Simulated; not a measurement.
**GeSi$_{6}$: geometry relaxation (part 3 of 3)**

The same run, continued: GeSi$_{6}$ (slab, 7 atoms in the cell); DFT PBEsol, scalar-relativistic, plane waves, PAW, spin-polarised; cutoff 420 eV, 9×9×1 k-mesh, Gaussian smearing of 0.05 eV, collinear spins. The structure derives from a Materials Project entry. The input holds or restrains some coordinates. It belongs to a series of runs on one base structure; here: Ge put at a top Si site.

Geometry of the input (Å; fractional positions):
```
3.8249  0.0000  0.0000
-1.9124  3.3125  0.0000
0.0000  0.0000  26.1211
Si 0.6667  0.3333  0.3254
Si 0.3333  0.6667  0.3559
Si 0.3333  0.6667  0.4465
Si 0.6667  0.3333  0.4756
Si 0.6667  0.3333  0.5673
Si 0.3333  0.6667  0.5929
Ge 0.3333  0.6667  0.6818
```

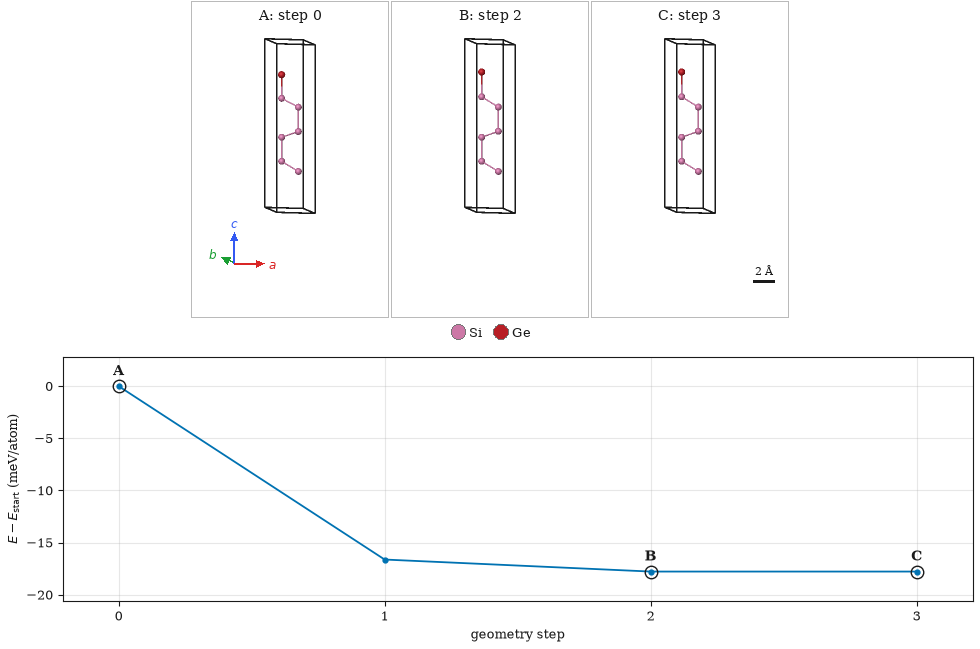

Frames of the restrained relaxation (ball-and-stick view of the cell of the calculation, with the vacuum cut short, seen slightly off an axis) above the curves, on which the letters mark them (the first geometry is step 0 here and step 1 in the log).

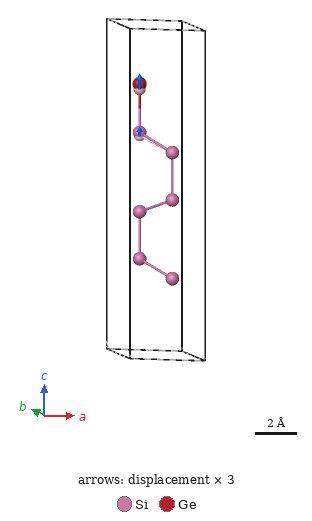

Start (faint) and end (solid) with the displacements as blue arrows, magnified 3 times (ball-and-stick view of the cell of the calculation, with the vacuum cut short, seen slightly off an axis). Over 3 geometry steps the energy falls by 17.8 meV per atom. Largest force component left free by the constraints: 1.1 eV/Å at the start, 0.027 eV/Å at the end. The atom that moves furthest is Ge7 (0.27 Å). Largest moves by element: Ge 0.27 Å, Si 0.15 Å. The lattice vectors keep their values. Distances before and after: Si6–Ge7 2.320 → 2.435 Å, Si5–Si6 2.308 → 2.352 Å, Si4–Si5 2.393 → 2.382 Å, Si3–Si4 2.336 → 2.344 Å. Among the angles that change: Si5–Si6–Ge7 106.9° → 110.1°, Si4–Si5–Si6 106.9° → 110.1°, Si5–Si6–Si5 111.9° → 108.8°. (Atoms are counted from 1 in the order of the input.)

```
WARN: The output density's exchange-correlation potential varies sharply where the density is thin. Do not read a vacuum level from v_tot or v_xc, or from such a field of the output density. On a cell that repeats whose density bears no net charge and no dipole along the vacuum's axis use v_es (v_loc + v_h of the components); under efield.dipole_correction with no amplitude use v_es + v_field, which holds any external_charges[].barrier, or the levels of the report's work_function block, which leave it out; under a non-zero efield.amplitude the vacuum is tilted and has no level; on a cell that repeats and bears such a dipole with no correction it is tilted too, and efield.dipole_correction with no amplitude gives each side of its ramp a level where efield: is served; in a cell that repeats whose density bears a net charge (total_charge, or a fill off its count) it is curved and has none; of a slab under crystal.periodic whose density bears no net charge use v_es, which has a level on each side, short of where the two are joined; of another it falls or rises all the way out and has none; of a slab beside external_charges read slab_vacuum_level instead, which it has where they leave it neutral. The grid or the basis barely resolves most such structure, and the values can differ between equally converged runs; as a rule a tighter scf.convergence.dr2_threshold does not remove it. Where the density itself ripples (under the LDA too) a higher basis.ecutwfc lessens it. The files hold the spikes' plane waves up to the density's cutoff. Files: v_tot_of_output_density and the like, and their columns of v_z.tsv (output.write_potential); v_xc_of_output_density and the like, and their columns of v_comp_z.tsv (output.write_potential_components). Measured: with its Gaussian average of σ = 0.25 Å subtracted twice, the exchange-correlation potential is over 0.1 eV at 17 of the grid points where the equally averaged density (valence and model cores) is under 1e-3 e/Å³, and 0.175 eV at the most among them, at an averaged density of 4.8e-9 e/Å³. The input density's (outcome.potential() and, of a run that writes arrays, v_tot and v_xc) is over 0.1 eV, so measured, at 87 points of its own thin density, 0.453 eV at the most. See output.write_potential in the manual, Limitations
SCF converged after 4 iterations
Magnetization: 0.8490 μB (19.4245 up, 18.5755 down)
Absolute magnetization: 0.8799 μB (∫|ρ↑−ρ↓|, with the PAW one-centre terms)
Spin contamination: 0.0454 ħ² per cell (⟨S²⟩ above its minimum at these occupations)
Per-site moments (μB) at R_I (Å): [(0.20329466244514688, 0.9684117024697039), (0.028567488471285808, 0.9684117024697039), (0.04184629399787076, 0.9668818100089301), (0.015695784556732782, 0.9668818100089301), (0.007208657411984967, 0.9701904301441844), (0.00875147419819346, 0.9701904301441844), (0.010832995310331741, 1.0042432881798165)]
Free energy (F): -7979.426111 eV
Harris-Foulkes:  -7979.426111 eV  (|F-HF|=4.43e-10)
Internal energy: -7979.421321 eV  (E = F + TS)
E sigma→0 (E₀):  -7979.423716 eV
Entropy (-TS):   -0.004790 eV (-0.684 meV/atom)
Fermi energy:    -0.115483 eV
Dipole field:    D = -0.022808 V/Å  (p = -0.041715 e·Å, saw-weighted, corrected)
Work function:   Φ+ = 5.2909 eV   Φ− = 4.6951 eV
Levels:          The Fermi level and band energies are counted from a zero that moves with the ramp; work functions are not
--- Per-component energies (eV) ---
  E_band       = -375.657623
  E_kinetic    = 345.878787
  E_local      = -15621.028345  (includes V_loc(G=0)·N_el)
  E_nonlocal   = 572.017647
  E_hartree    = 7492.809006
  E_xc         = -398.843127
  E_vxc        = -339.867301  (∫ρ·V_xc dr)
  E_paw        = -4967.711833  (= ΣΔE_a)
  E_vpaw       = -319.250608  (= ΣTr[D̂ρ^β])
  E_aug_tail   = 0.000309  (compensation charges beyond the density's cutoff)
  E_efield     = 0.000476  (sawtooth field / dipole correction)
  E_vefield    = 0.974714  (∫n·V_field dr)
  E_ewald      = 4596.348460
  E_core_change = 1.107300  (= ΣΔE_core)
  E_smearing   = -0.004790  (= −TS)
  E_closure    = -0.000000  (closes the sum)
  Σ components = -7979.426111   (vs F -7979.426111, Δ=0.00e0)
--- Forces (eV/Å), atoms counted from 1 ---
  atom   1  Si     0.00000000    -0.00000000     0.48598203
  atom   2  Si    -0.00000000     0.00000000    -0.65441932
  atom   3  Si    -0.00000000     0.00000000     0.16059328
  atom   4  Si     0.00000000    -0.00000000     0.02169855
  atom   5  Si     0.00000000    -0.00000000    -0.00784165
  atom   6  Si    -0.00000000     0.00000000    -0.02668669
  atom   7  Ge     0.00000000    -0.00000000     0.02067217
  max |Σ_I F_I| component: 1.62e-6 eV/Å
--- Band table (eV; the first three rows and the last of 24) ---
  k-point 0 ↑: bands = ["-24.3997", "-24.3997", "-24.2935", "-24.2935", "-24.2785", "-11.7314", "-10.9957", "-10.1858", "-8.1653", "-5.8821", "-3.7729", "-1.5336", "-1.0689", "-1.0689", "-0.4745", "-0.4745", "0.0442", "0.0442", "0.0468", "1.5146", "2.2930", "2.5084", "2.5084", "3.0737", "3.1014", "3.1014", "3.6269"]
  k-point 1 ↑: bands = ["-24.3997", "-24.3989", "-24.2938", "-24.2936", "-24.2781", "-11.5872", "-10.8526", "-10.0423", "-8.0597", "-5.8109", "-3.7356", "-2.1541", "-1.5962", "-1.4541", "-1.3517", "-0.8186", "-0.7485", "-0.2199", "0.0347", "1.8953", "2.3316", "2.8168", "2.8371", "2.9526", "3.3258", "3.3432", "3.7570"]
  k-point 2 ↑: bands = ["-24.3998", "-24.3968", "-24.2947", "-24.2938", "-24.2769", "-11.1619", "-10.4316", "-9.6204", "-7.7719", "-5.7503", "-4.0517", "-3.5988", "-2.8744", "-2.5545", "-1.8846", "-1.2706", "-1.0289", "-0.7285", "-0.2892", "1.0517", "1.5008", "2.2475", "2.7797", "3.0292", "3.2879", "4.0022", "4.0981"]
  k-point 11 ↓: bands = ["-24.3947", "-24.3947", "-24.2917", "-24.2917", "-24.2693", "-8.6289", "-8.5041", "-8.1452", "-7.2418", "-6.7294", "-6.5277", "-5.8474", "-4.6851", "-4.0062", "-3.3699", "-2.6326", "-2.5545", "-0.8444", "-0.3179", "-0.2772", "0.4352", "2.0452", "2.9593", "3.7373", "4.0137", "4.9670", "5.8683"]
--- Relaxed structure (4 steps of the walk, 4 accepted, 0 SCFs on fresh bases) ---
  F+E_penalty+E_count = -7979.42611062 eV   max|allowed force component| = 2.669e-2 eV/Å
  atoms:
    - { symbol: Si, position: [0.6666666666666667, 0.33333333333333326, 0.32540703360000006] }
    - { symbol: Si, position: [0.3333333333333333, 0.6666666666666666, 0.35591225290000006] }
    - { symbol: Si, position: [0.3333333333333333, 0.6666666666666666, 0.4464642099000001] }
    - { symbol: Si, position: [0.6666666666666667, 0.33333333333333326, 0.47654852989407936] }
    - { symbol: Si, position: [0.6666666666666667, 0.33333333333333326, 0.5677530624157199] }
    - { symbol: Si, position: [0.3333333333333333, 0.6666666666666666, 0.5987412710710724] }
    - { symbol: Ge, position: [0.3333333333333333, 0.6666666666666666, 0.6919427910537282] }
--- Löwdin populations: 7 sites ---
  site symbol       q [e]    m [muB]
     0     Si      3.9324     0.6523
     1     Si      3.9779     0.0075
     2     Si      3.9409     0.0928
     3     Si      3.9634     0.0284
     4     Si      3.9437     0.0149
     5     Si      3.9846     0.0163
     6     Ge     13.9758     0.0256
  spilling = 0.007402 (of n_electrons = 38.000000)
```

Trajectory as extended XYZ (Å, eV, eV/Å), 4 frames, from step=1 to step=4:
```
7
Lattice="3.8249 0.0000 0.0000 -1.9124 3.3125 0.0000 0.0000 0.0000 26.1211" Properties=species:S:1:pos:R:3:forces:R:3 step=1 energy=-7979.30168
Si    1.9124    1.1041    8.5000    0.0000   0.0000   0.4605
Si    0.0000    2.2083    9.2968    0.0000   0.0000  -0.6515
Si    0.0000    2.2083   11.6622    0.0000   0.0000   0.0119
Si    1.9124    1.1041   12.4243    0.0000   0.0000   0.0581
Si    1.9124    1.1041   14.8176    0.0000   0.0000  -0.7662
Si    0.0000    2.2083   15.4882    0.0000   0.0000  -0.2427
Ge    0.0000    2.2083   17.8082    0.0000   0.0000   1.1298
7
Lattice="3.8249 0.0000 0.0000 -1.9124 3.3125 0.0000 0.0000 0.0000 26.1211" Properties=species:S:1:pos:R:3:forces:R:3 step=2 energy=-7979.41805
Si    1.9124    1.1041    8.5000    0.0000   0.0000   0.4772
Si    0.0000    2.2083    9.2968    0.0000   0.0000  -0.6694
Si    0.0000    2.2083   11.6622    0.0000   0.0000   0.0505
Si    1.9124    1.1041   12.4270    0.0000   0.0000   0.1490
Si    1.9124    1.1041   14.8162    0.0000   0.0000  -0.1754
Si    0.0000    2.2083   15.5993    0.0000   0.0000  -0.1006
Ge    0.0000    2.2083   18.0026    0.0000   0.0000   0.2688
7
Lattice="3.8249 0.0000 0.0000 -1.9124 3.3125 0.0000 0.0000 0.0000 26.1211" Properties=species:S:1:pos:R:3:forces:R:3 step=3 energy=-7979.42611
Si    1.9124    1.1041    8.5000    0.0000   0.0000   0.4860
Si    0.0000    2.2083    9.2968    0.0000   0.0000  -0.6544
Si    0.0000    2.2083   11.6622    0.0000   0.0000   0.1606
Si    1.9124    1.1041   12.4480    0.0000   0.0000   0.0217
Si    1.9124    1.1041   14.8304    0.0000   0.0000  -0.0078
Si    0.0000    2.2083   15.6398    0.0000   0.0000  -0.0266
Ge    0.0000    2.2083   18.0743    0.0000   0.0000   0.0207
7
Lattice="3.8249 0.0000 0.0000 -1.9124 3.3125 0.0000 0.0000 0.0000 26.1211" Properties=species:S:1:pos:R:3:forces:R:3 step=4 energy=-7979.42611
Si    1.9124    1.1041    8.5000    0.0000   0.0000   0.4860
Si    0.0000    2.2083    9.2968    0.0000   0.0000  -0.6544
Si    0.0000    2.2083   11.6622    0.0000   0.0000   0.1606
Si    1.9124    1.1041   12.4480    0.0000   0.0000   0.0217
Si    1.9124    1.1041   14.8304    0.0000   0.0000  -0.0078
Si    0.0000    2.2083   15.6398    0.0000   0.0000  -0.0267
Ge    0.0000    2.2083   18.0743    0.0000   0.0000   0.0207
```

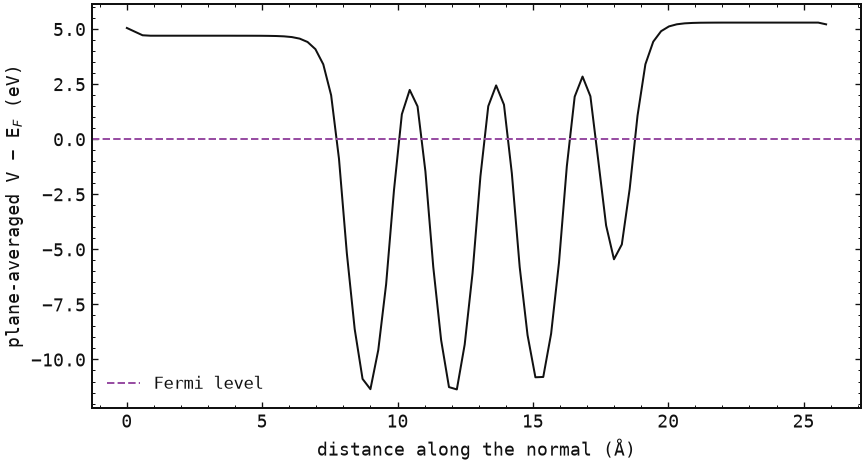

Plane average of the electrostatic potential energy of an electron across the cell, from the Fermi level. The vacuum level lies 5.29 eV above the Fermi level on the upper side and 4.70 eV on the lower.

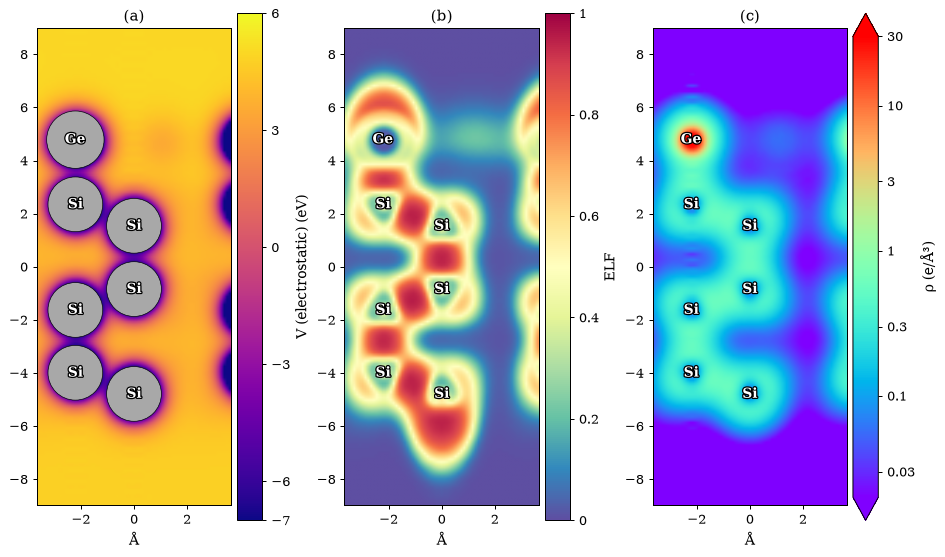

(a) electrostatic potential energy of an electron; (b) electron localisation function; (c) valence charge density (pseudo) on the (110) plane of the calculation cell, a cut from vacuum to vacuum. Grey discs, where drawn, cover atomic cores. Atoms in the plane: Si and Ge. Si–Si (2.34 Å): ρ at the midpoint is about 0.57 e/Å³, a local maximum along the line; the ELF peaks at about 0.95 between the atoms, which marks a shared electron pair. Si–Ge (2.43 Å): ρ at the midpoint is about 0.49 e/Å³; the ELF is about 0.85 at the midpoint. The density dies away to nearly zero in the vacuum. In a PAW calculation such maps are meaningful between the atoms, not at the nuclei.

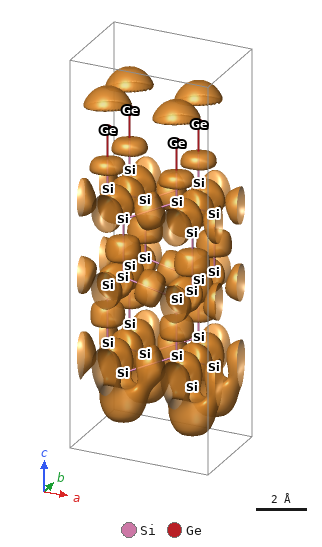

Isosurface of the ELF at 0.75 (orange), seen slightly off an axis. Core shells and regions of very low density are left out. Sticks mark near contacts. Values along some short contacts: Si–Si (2.34 Å): the ELF peaks at about 0.95 between the atoms, as expected for localised, shared-pair bonding. Si–Ge (2.43 Å): the ELF is about 0.85 at the midpoint.

Summary:

```tsv
quantity	value
outcome	converged under the restraints of the input
electrons treated	38
free energy	−7979.4261 eV
work function, top face	5.29 eV
work function, bottom face	4.70 eV
Fermi energy	−0.115 eV
gap on the k-point mesh	none (metallic)
net moment of the cell	0.85 μB
integrated absolute moment	0.88 μB
final volume	330.95 Å³
work function (upper face)	5.29 eV
largest force (length of the vector) at the end, held atoms and coordinates included	0.654 eV/Å
hardware	1 thread of AMD EPYC (Zen 5), 64 GiB of memory available, shared host
wall time	67 s
peak memory	0.67 GiB
```

Remarks:

Warnings of the run: the exchange-correlation potential is rough where the density is thin.
